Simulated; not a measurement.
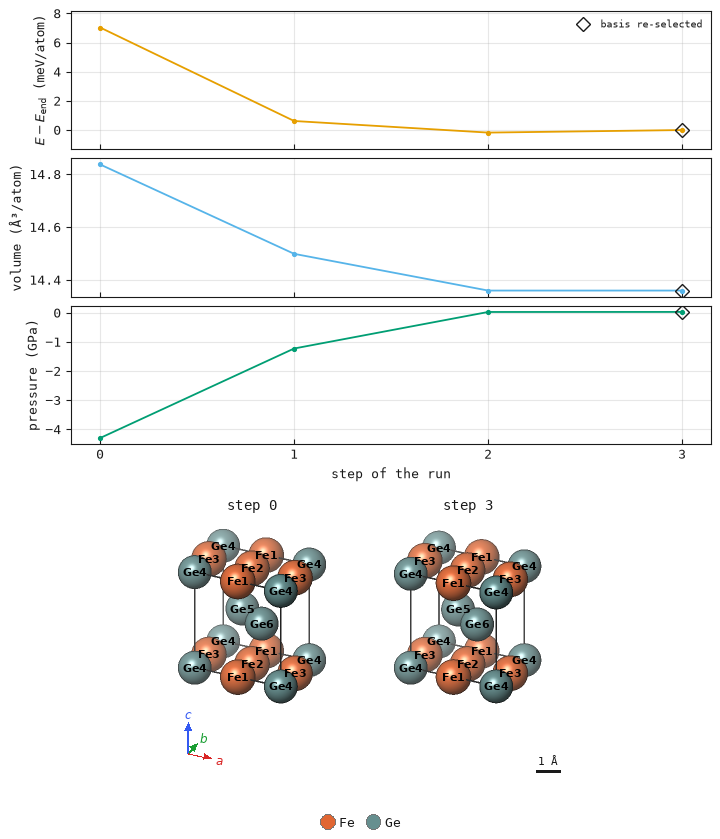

First and last geometry of a relaxation of a crystal of FeGe (built on the FeGe-type type) (coarse preliminary run), with the history of the run. A spheres-only model of the cell of the calculation, seen slightly off an axis.

Method: DFT PBE, scalar-relativistic, plane waves, PAW. Set-up: plane-wave cutoff 420 eV; k-point mesh 6 × 6 × 6; occupations gaussian; smearing width 0.05 eV; collinear spin; cell and atoms relaxed; force threshold 0.03 eV/Å; at most 60 steps.

> Did the run converge, and what did it change?

It converged. The atoms keep their places relative to the cell (all moves are under 0.005 Å). The volume changes by −3.2 %, with a = b 4.998 → 4.961 Å (−0.7 %), c 4.116 → 4.042 Å (−1.8 %). Near-neighbour distances that change, for instance: Fe1–Ge5 2.513 → 2.477 Å, Fe1–Fe2 2.499 → 2.481 Å, Fe1–Ge4 2.499 → 2.481 Å. The space group stays P6/mmm (No. 191). Over 2 accepted moves (3 points after the start) the energy falls by 7.0 meV per atom. All forces vanish by symmetry, so only the cell relaxes. The pressure goes from −4.30 to 0.03 GPa. The SCF was repeated once at an unchanged geometry on a basis and grid sized afresh for the cell, which shifted the energy by 0.2 meV per atom at most.

Cost: the PBE cell relaxation behind this (6 atoms in its input) took 26 s of wall time on 4 threads of Arm Neoverse V2, with a peak memory of 0.62 GiB. The command was `dft run input.yaml --threads 4 --pin off --max-ram 7168MiB --backend cpu --events-out ev --progress --plain --runs-dir out`. The host was shared, and the program was a development build.
